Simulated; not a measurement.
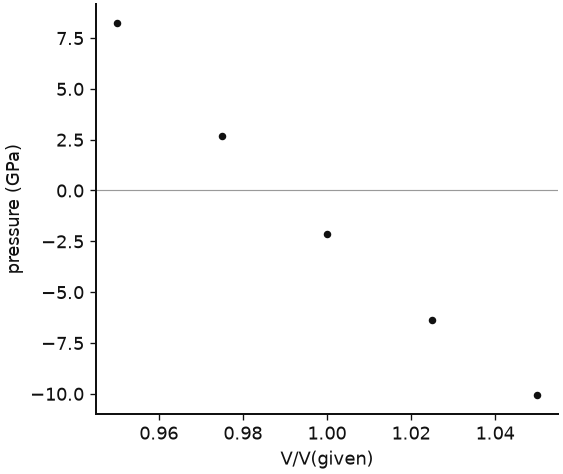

Plotted: pressure against V/V(given).

Computed with an electronic-structure code: periodic Kohn-Sham DFT of a crystal at fixed atoms, scaled to the stated factor times the given cell; pressure positive in compression, energy less spherical unpolarised free atoms. Level: PBE.

For which of these solids was it computed?
A. NbC, Fm-3m (No. 225), 10.6 Å³/atom
B. O, P6_3/mmc (No. 194), 8.2 Å³/atom
C. ZrIr, Pm-3m (No. 221), 18.3 Å³/atom

Answer. C, ZrIr: pressure from −10.1 GPa to 8.2 GPa. The others give: NbC, pressure from −0.2 GPa to 45.8 GPa; O, pressure from −5.7 GPa to 7.1 GPa.

For O, limits of the calculation: a lower magnetic state may exist; no gap: field gradients move with the k mesh; the atomic fractions, and in a volume scan the shape, are frozen while scaling, which makes layered, chain and framework solids too stiff.

For ZrIr, limits of the calculation: no spin-orbit coupling on heavy atoms.

Cost: 15 timed runs behind this (inputs of 2 atoms) took 1.4 to 15 s of wall time each (median 3.9 s), on one thread (processor not recorded). The program was a development build.
